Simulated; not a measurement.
## ZrO2: single-point calculation

- system: ZrO2 (6 atoms in the cell)
- method: DFT, PBE, plane waves, PAW, no spin polarisation

The structure derives from an entry of the Crystallography Open Database. Figures and captions count atoms from 1; the log counts them from 0 in places.

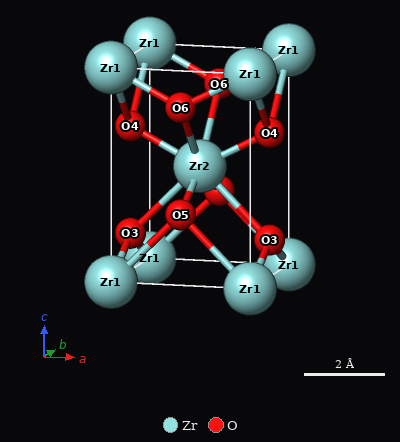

Fig. 1: The structure (ball-and-stick view of the cell of the calculation, seen slightly off an axis; atoms are numbered from 1 in the order of the input).

**The input**
```yaml
crystal:
  lattice:
    - [3.61726296, 0.0, 0.0]
    - [0.0, 3.61726296, 0.0]
    - [0.0, 0.0, 5.4546359516]
  atoms:
    - { symbol: Zr, position: [0.0, 0.0, 0.0] }
    - { symbol: Zr, position: [0.5, 0.5, 0.5] }
    - { symbol: O, position: [0.0, 0.5, 0.1713130002] }
    - { symbol: O, position: [0.0, 0.5, 0.6713130002] }
    - { symbol: O, position: [0.5, 0.0, 0.3286869998] }
    - { symbol: O, position: [0.5, 0.0, 0.8286869998] }
basis:
  ecutwfc: 240.0
kpoints:
  mp_grid: { grid: [6, 6, 6] }
  band_path:
    path:
      - [[0.0, 0.0, 0.0], [0.0, 0.5, 0.0], [0.5, 0.5, 0.0], [0.0, 0.0, 0.0], [0.0, 0.0, 0.5], [0.0, 0.5, 0.5], [0.5, 0.5, 0.5], [0.0, 0.0, 0.5]]
      - [[0.0, 0.5, 0.0], [0.0, 0.5, 0.5]]
      - [[0.5, 0.5, 0.0], [0.5, 0.5, 0.5]]
    npoints: 14
hamiltonian:
  xc: pbe
scf:
  occupations: { method: fixed }
  n_extra_bands: 15
output:
  forces: true
  stress: true
  eigenvalues: true
  populations: true
  dos: { projected: true, de: 0.02, nscf_kmesh: { grid: [9, 9, 9] } }
  bader: true
  write_density: true
  write_potential: true
  elf: true
  volumetric_format: npy
```

Hardware: 1 thread of Intel Xeon @ 2.90GHz (Ice Lake), 192 GiB of memory available, shared host.

Launch command:
```bash
dft run input.yaml --threads 1 --pin off --max-ram 2560MiB --backend cpu --events-out ev --progress --plain --runs-dir out
```

**The program's output**
```
Warning: basis.ecutwfc = 240 eV is below the records' recommended 420 eV, and the density's cutoff is lower with it unless basis.ecutrho_ratio is high enough to keep the records' density cutoff: compare with a run at a higher cutoff
scf.n_extra_bands = 15 over 24 filled bands (N_el = 48.0): the run solves 39 bands
Engine: dft, x86_64-unknown-linux-gnu
Pseudopotentials: kind: paw
Pseudopotential: Zr, paw, valence charge 12, recommended cutoff 420 eV (normal), Zr.paw
Pseudopotential: O, paw, valence charge 6, recommended cutoff 420 eV (normal), O.paw
Functional definition: PBE
  parameter kappa = 0.804
  parameter beta = 0.06672455060314922
  exchange = pbe_x(kappa = kappa, mu = beta*pi^2/3)
  correlation = pbe_c(beta = beta)
Crystal: 6 atoms, lattice volume = 71.372 Å³
Basis set: ecut = 240 eV, 617 PW (Γ), exchange–correlation on 40×40×60 points (8 copies of the dense FFT grid, shifted against one another)
Bands: 39, of which v1, the nominal top of the filled ones, is band 24 counted from 1 (23 counted from 0)
Symmetry: 16 space group operations
Space group: P42/nmc (ITA 137), of the structure as read, at distance tolerance 4.1e-5 Å
k-points: 40 of 216
Non-local potential: Zr, projectors of the file, l = 0: 3, l = 1: 2, l = 2: 2, l = 3: 2
Non-local potential: O, projectors of the file, l = 0: 2, l = 1: 2, l = 2: 1
PAW form: soft (Blöchl's): semilocal exchange-correlation on the pseudo side does not see the compensation charge
PAW one-centre angular grid: Zr, 590 points (default); XC on 64 Gauss nodes
PAW one-centre angular grid: O, 110 points (default); XC on 64 Gauss nodes
Initial density: superposition of atomic densities (neutral atoms: chi_scale 0, normalization atom), corrected by the library's trained network
Initial wavefunctions: pseudopotential atomic-orbital guess
Functional: x = pbe(κ = 0.804, μ = 0.2195149727645171), c = pbe(β = 0.06672455060314922)
SCF iter   1: F=—  HF=-10638.465918 eV  |F-HF|=—  |Δ(HF+E_count)|=         —  Δρ=6.88e-2  dr2=1.24e0  ethr=1.77e-3  ⟨swp⟩=4.0  Hψ=5284  notcnv=0  defer=475
preconditioner: auto → Resta (q_TF=auto, 2.554 Å⁻¹)  ε∞=3.2  [insulator: Δε(μ)=3.816 eV  Ē_g=19.795 eV  n_scr=20 (ndim 8)  ℏωp=29.2 eV  f_vac=0.015  ε∞_Penn≈3.2]
SCF iter   2: F=—  HF=-10638.194303 eV  |F-HF|=—  |Δ(HF+E_count)|=   2.72e-1  Δρ=2.39e-2  dr2=1.99e-1  ethr=1.77e-3  ⟨swp⟩=2.0  Hψ=2599  notcnv=0  defer=508
SCF iter   3: F=—  HF=-10638.183871 eV  |F-HF|=—  |Δ(HF+E_count)|=   1.04e-2  Δρ=1.33e-2  dr2=2.62e-2  ethr=4.14e-4  ⟨swp⟩=2.0  Hψ=1722  notcnv=0  defer=519
SCF iter   4: F=—  HF=-10638.192301 eV  |F-HF|=—  |Δ(HF+E_count)|=   8.43e-3  Δρ=1.39e-3  dr2=3.29e-4  ethr=5.46e-5  ⟨swp⟩=2.0  Hψ=1758  notcnv=0  defer=520
SCF iter   5: F=—  HF=-10638.192539 eV  |F-HF|=—  |Δ(HF+E_count)|=   2.37e-4  Δρ=1.43e-4  dr2=1.02e-5  ethr=6.85e-7  ⟨swp⟩=2.3  Hψ=2171  notcnv=0  defer=520
SCF iter   6: F=—  HF=-10638.192890 eV  |F-HF|=—  |Δ(HF+E_count)|=   3.52e-4  Δρ=1.26e-5  dr2=8.34e-8  ethr=2.08e-10  ⟨swp⟩=12.2  Hψ=11932  notcnv=0
SCF iter   7: F=-10638.192890 eV  HF=-10638.192890 eV  |F-HF|=3.28e-9  |Δ(HF+E_count)|=   5.31e-8  Δρ=1.83e-6  dr2=3.03e-9  ethr=1.74e-10  ⟨swp⟩=5.0  Hψ=7072  notcnv=0
SCF 1 converged in 7 iterations: F = -10638.192890 eV  dr2 = 3.03e-9
  greatest PAW one-centre occupation: 1.009 electrons in one spin orbital (limit 2), on the Zr atom at site 1 (counted from 0), in its partial waves of l = 0
NSCF: frozen V_eff on 129 k-points
NSCF: frozen V_eff on 75 k-points
SCF converged after 7 iterations
Free energy (F): -10638.192890 eV
Harris-Foulkes:  -10638.192890 eV  (|F-HF|=3.28e-9)
Internal energy: -10638.192890 eV  (E = F + TS)
E sigma→0 (E₀):  -10638.192890 eV
Fermi energy:    10.152143 eV
--- Per-component energies (eV) ---
  E_band       = -190.907189
  E_kinetic    = 1403.467458
  E_local      = -2458.275144  (includes V_loc(G=0)·N_el)
  E_nonlocal   = 311.690612
  E_hartree    = 808.202587
  E_xc         = -632.355059
  E_vxc        = -776.437658  (∫ρ·V_xc dr)
  E_paw        = -6526.075811  (= ΣΔE_a)
  E_vpaw       = -287.810351  (= ΣTr[D̂ρ^β])
  E_aug_tail   = 0.051652  (compensation charges beyond the density's cutoff)
  E_ewald      = -3544.899185
  E_smearing   = -0.000000  (= −TS)
  E_closure    = 0.000000  (closes the sum)
  Σ components = -10638.192890   (vs F -10638.192890, Δ=0.00e0)
--- Forces (eV/Å), atoms counted from 1 ---
  atom   1  Zr     0.00000000     0.00000000     0.00000000
  atom   2  Zr     0.00000000     0.00000000     0.00000000
  atom   3  O      0.00000000     0.00000000    -0.00003518
  atom   4  O      0.00000000     0.00000000    -0.00003518
  atom   5  O      0.00000000     0.00000000     0.00003518
  atom   6  O      0.00000000     0.00000000     0.00003518
  max |Σ_I F_I| component: 5.55e-17 eV/Å
--- Stress (GPa, compression-positive) ---
       -0.001075       0.000000       0.000000
        0.000000      -0.001075       0.000000
        0.000000       0.000000       0.007860
  P = ⅓ Tr σ = 0.0019 GPa (0.019 kbar)
--- Band table (eV; the first three rows and the last of 40) ---
  k-point 0: bands = ["-37.2743", "-37.2421", "-15.7227", "-15.2671", "-15.2671", "-15.2497", "-15.1490", "-15.1490", "-7.4472", "-6.4382", "-6.0357", "-5.8822", "5.9313", "6.1747", "6.1747", "6.1966", "8.1321", "8.1321", "8.4682", "8.5067", "8.5067", "9.6976", "10.0119", "10.0119", "14.3853", "15.0256", "15.2970", "16.1292", "16.7925", "16.8978", "18.2465", "18.2465", "19.3247", "19.3247", "20.2287", "22.9500", "23.0973", "24.6945", "26.2709"]
  k-point 1: bands = ["-37.2737", "-37.2449", "-15.6992", "-15.2864", "-15.2640", "-15.2640", "-15.1663", "-15.1663", "-7.3614", "-6.3957", "-6.1621", "-5.9047", "5.9649", "6.2301", "6.2301", "6.3321", "7.7579", "7.7579", "8.3653", "8.8132", "8.8132", "9.3770", "9.9275", "9.9275", "14.4370", "15.1133", "15.2250", "16.1279", "16.9774", "17.3320", "18.2320", "18.2320", "19.2144", "19.2144", "20.0345", "21.2533", "24.6187", "24.8487", "26.2823"]
  k-point 2: bands = ["-37.2664", "-37.2485", "-15.6148", "-15.3793", "-15.2387", "-15.2387", "-15.1834", "-15.1834", "-7.1166", "-6.4379", "-6.2890", "-5.9948", "6.3585", "6.4552", "6.4552", "6.9437", "7.2987", "7.2987", "7.7422", "8.7445", "9.1675", "9.1675", "10.0027", "10.0027", "14.5904", "15.0451", "15.4188", "16.0248", "17.5111", "18.2492", "18.3923", "18.3923", "19.0143", "19.0143", "19.4185", "19.9552", "24.6512", "25.5522", "26.4446"]
  k-point 39: bands = ["-37.2202", "-37.2202", "-15.6825", "-15.6825", "-15.6825", "-15.6825", "-15.2946", "-15.2946", "-5.7788", "-5.7788", "-5.7788", "-5.7788", "6.1549", "6.1549", "6.7818", "6.7818", "8.3008", "8.3008", "8.6284", "8.6284", "8.6284", "8.6284", "9.8406", "9.8406", "15.2793", "15.2793", "16.1186", "16.1186", "16.1186", "16.1186", "16.4996", "16.4996", "18.5583", "18.5583", "23.4286", "23.4286", "25.4123", "25.4123", "25.9140"]
--- Löwdin populations: 6 sites ---
  site symbol       q [e]
     0     Zr     10.5382
     1     Zr     10.5382
     2      O      6.6919
     3      O      6.6919
     4      O      6.6919
     5      O      6.6919
  spilling = 0.003245 (of n_electrons = 48.000000)
--- Bader charges: 6 sites ---
  site symbol  charge [e]  shift [e]
     0     Zr      2.5124     0.0010
     1     Zr      2.5124     0.0010
     2      O     -1.2562     0.0005
     3      O     -1.2562     0.0005
     4      O     -1.2562     0.0005
     5      O     -1.2562     0.0005
  estimated error of the sums over rays = 4.0e-4 e
```

**File bader_charges.tsv**
```
# site	symbol	x_ang	y_ang	z_ang	partial_charge_e	electrons	volume_ang3	relative_density_drop	shared_charge_e	partial_wave_shift_e
# quadrature_error_electrons = 4.0e-4
0	Zr	0.0000	0.0000	0.0000	2.51240	37.48760	10.60	-	2.51240	0.00096
1	Zr	1.8086	1.8086	2.7273	2.51239	37.48761	10.60	-	2.51239	0.00096
2	O	0.0000	1.8086	0.9345	-1.25617	9.25617	12.54	-	-1.25617	0.00048
3	O	0.0000	1.8086	3.6618	-1.25620	9.25620	12.54	-	-1.25620	0.00048
4	O	1.8086	0.0000	1.7929	-1.25620	9.25620	12.54	-	-1.25620	0.00048
5	O	1.8086	0.0000	4.5202	-1.25621	9.25621	12.54	-	-1.25621	0.00048
```

**Results in brief**

```json
{"quantity": "outcome", "value": "converged"}
{"quantity": "space group (tolerance 0.01 Å)", "value": "P4₂/nmc (137)"}
{"quantity": "electrons treated", "value": "48"}
{"quantity": "free energy", "value": "−10638.1929 eV"}
{"quantity": "Fermi energy", "value": "10.152 eV"}
{"quantity": "gap on the k-point mesh", "value": "4.23 eV"}
{"quantity": "gap on the band path", "value": "4.19 eV"}
{"quantity": "pressure", "value": "0.00 GPa"}
{"quantity": "largest force (length of the vector)", "value": "under 0.001 eV/Å"}
{"quantity": "wall time", "value": "71 s"}
{"quantity": "peak memory", "value": "0.38 GiB"}
```

These settings are looser than, or depart from, a standard set-up, so the numbers are not reference values for this system. The program warns: the cutoff is below the recommended one.
